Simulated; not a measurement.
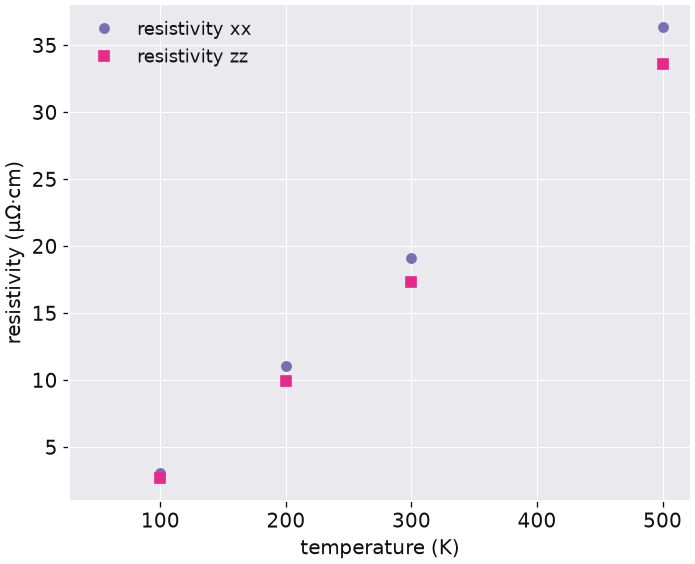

The figure shows the resistivity xx and resistivity zz against temperature for TiH₂, space group I4/mmm (No. 139).

Structure:
```cif
data_structure
_symmetry_space_group_name_H-M 'P 1'
_symmetry_Int_Tables_number 1
_cell_length_a 3.0893
_cell_length_b 3.0893
_cell_length_c 3.0893
_cell_angle_alpha 117.519
_cell_angle_beta 117.519
_cell_angle_gamma 94.354
_cell_volume 21.56
loop_
_atom_site_label
_atom_site_type_symbol
_atom_site_fract_x
_atom_site_fract_y
_atom_site_fract_z
_atom_site_occupancy
Ti1 Ti 0.00000 0.00000 0.00000 1
H1 H 0.75000 0.25000 0.50000 1
H2 H 0.25000 0.75000 0.50000 1
```

Calculation: plane-wave density functional theory, PAW datasets, Methfessel-Paxton smearing 0.2 eV: resistivity and Hall coefficient from the Boltzmann equation with scattering by harmonic phonons alone, displaced supercell. Level: PBE, no spin polarisation.

PAW set soft_2; wave cutoff 420 eV; k mesh 14×14×14; supercell (2, 2, 2); fine mesh 28×28×28.

The point at temperature 50 K is left out of the plot. What does the calculation give there?

```csv
temperature (K),resistivity xx (μΩ·cm),resistivity zz (μΩ·cm)
50,0.4,0.3
```

Caveats: not converged in the fine mesh; small supercell, couplings not converged in it.

Timing: the PBE phonon run behind this took 3.3 min of wall time on 8 threads of Arm Neoverse V1, with a peak memory of 5 GiB. Command: `dft run input.yaml --threads 8 --pin off --max-ram 15360MiB --backend cpu --events-out ev --progress --plain --runs-dir out`. The host was shared with other jobs. The program was a development build.
